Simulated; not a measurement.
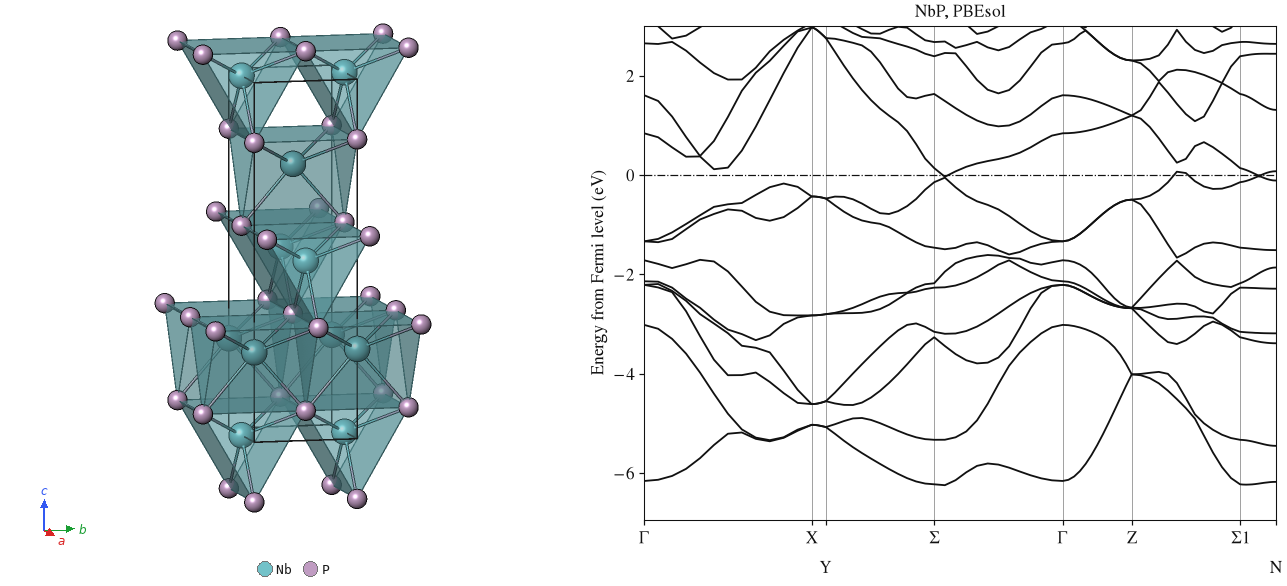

Band structure, beside the structure. Energies are counted from the Fermi level. The path runs straight from each named point to the next.

System: NbP, space group I4_1md (No. 109), 4 atoms in the primitive cell.

```cif
data_structure
_symmetry_space_group_name_H-M 'P 1'
_symmetry_Int_Tables_number 1
_cell_length_a 6.2096
_cell_length_b 6.2096
_cell_length_c 6.2096
_cell_angle_alpha 148.704
_cell_angle_beta 148.704
_cell_angle_gamma 44.848
_cell_volume 64.41
loop_
_atom_site_label
_atom_site_type_symbol
_atom_site_fract_x
_atom_site_fract_y
_atom_site_fract_z
_atom_site_occupancy
Nb1 Nb 0.24988 0.74988 0.50000 1
Nb2 Nb 0.49988 0.49988 0.00000 1
P1 P 0.83275 0.33275 0.50000 1
P2 P 0.08275 0.08275 0.00000 1
```

PBEsol, all-electron LAPW, no spin polarisation, no spin-orbit coupling, 8×8×8 k mesh, Fermi-Dirac smearing of 0.05 eV.

Q: Does this material conduct, going by its bands?

A: A metal: bands cross the Fermi level along this path.

Q: Which levels at Σ lie nearest to the Fermi level?

A: At Σ the nearest levels lie 0.15 eV below and 0.14 eV above the Fermi level.

The k mesh is thin for a metal, so its Fermi level is uncertain. The cell is at −6 GPa in this functional. The cell is a database's computed one. Bands are joined in order of energy, so crossings between the computed points show as kinks or gaps. In reduced coordinates of the cell that was run, X is (−0.5, 0.5, 0), Y is (−0.5, 0.5, −0.043), Σ is (−0.271, 0.271, −0.271), Z is (0.5, 0.5, −0.5), Σ1 is (0.271, 0.729, −0.729) and N is (0, 0.5, −0.5).

The PBEsol band structure behind this (4 atoms in its input) took 45 s on 2 threads of Arm Neoverse V2, with a peak memory of 0.5 GiB. The command was `dft run input.yaml --threads 2 --pin off --max-ram 8192MiB --backend cpu --events-out ev --progress --plain --runs-dir out`. The host was shared, and the program was a development build.
